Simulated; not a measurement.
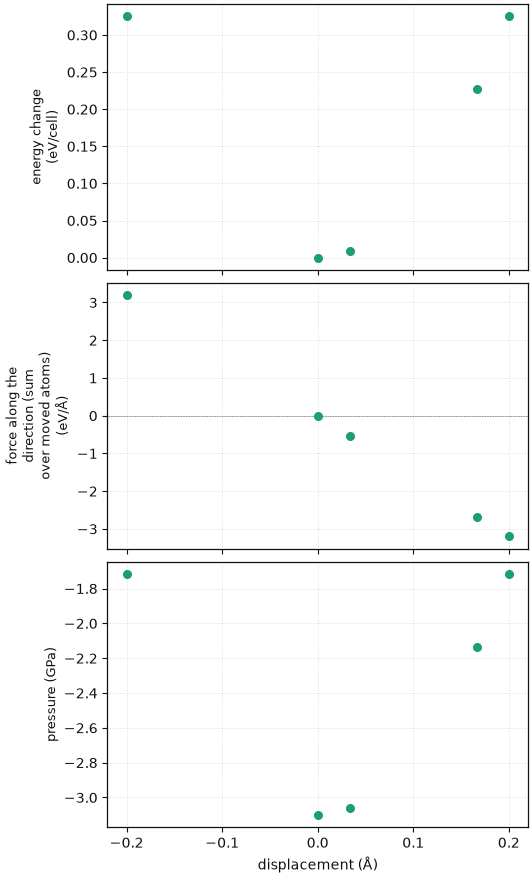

The picture above shows the energy change, force along the direction (sum over moved atoms) and pressure against displacement for W, space group Im-3m (No. 229).

The given structure:
```
CELL_PARAMETERS angstrom
-3.19460 -3.19460 3.19460
-3.19460 3.19460 -3.19460
3.19460 -3.19460 -3.19460
ATOMIC_POSITIONS crystal
W 0.50000 0.50000 0.50000
W 0.00000 0.50000 0.50000
W 0.50000 0.00000 0.50000
W 0.00000 0.00000 0.50000
W 0.50000 0.50000 0.00000
W 0.00000 0.50000 0.00000
W 0.50000 0.00000 0.00000
W 0.00000 0.00000 0.00000
```

Calculation: one atom of a crystal moved along a line, all else fixed, by plane-wave density functional theory with PAW datasets, free energies less that of the undisturbed cell, pressure positive in compression; scalar-relativistic. Level: PBE, no spin polarisation.

| setting | value |
| --- | --- |
| wave cutoff | 420 eV |
| k mesh | 10×10×10 |
| occupations | Gaussian |
| smearing width | 0.15 eV |
| k shift | (0, 0, 0) (mesh steps) |
| start | as given |
| moved atom | 1 |
| direction | (0.5774, 0.5774, −0.5774) (Cartesian unit vector) |

The points at displacement −0.1333, 0.0667 and 0.2 follow from computed ones by symmetry.

The points at displacement −0.1333 Å, −0.0667 Å, 0.0667 Å, 0.1000 Å and 0.1333 Å are left out of the plot. What values does the calculation give there?

```csv
displacement (Å),energy change (eV/cell),force along the direction (sum over moved atoms) (eV/Å),pressure (GPa)
-0.1333,0.1460,2.17,-2.481
-0.0667,0.0368,1.10,-2.946
0.0667,0.0368,-1.10,-2.946
0.1000,0.0824,-1.64,-2.752
0.1333,0.1460,-2.17,-2.481
```

Limits of the calculation: reference crystal is not relaxed.

Timing: 7 of the runs behind this (PBE single point; inputs of 8 atoms) needed 19 to 64 s of wall time each (median 61 s), on 2 threads of Intel Xeon at 2.5 GHz (Skylake/Cascade Lake). Launch command: `dft run input.yaml --threads 2 --pin off --max-ram 5120MiB --backend cpu --events-out ev --progress --plain --runs-dir out`. The hosts were shared, so the times are rough. The program was a development build.
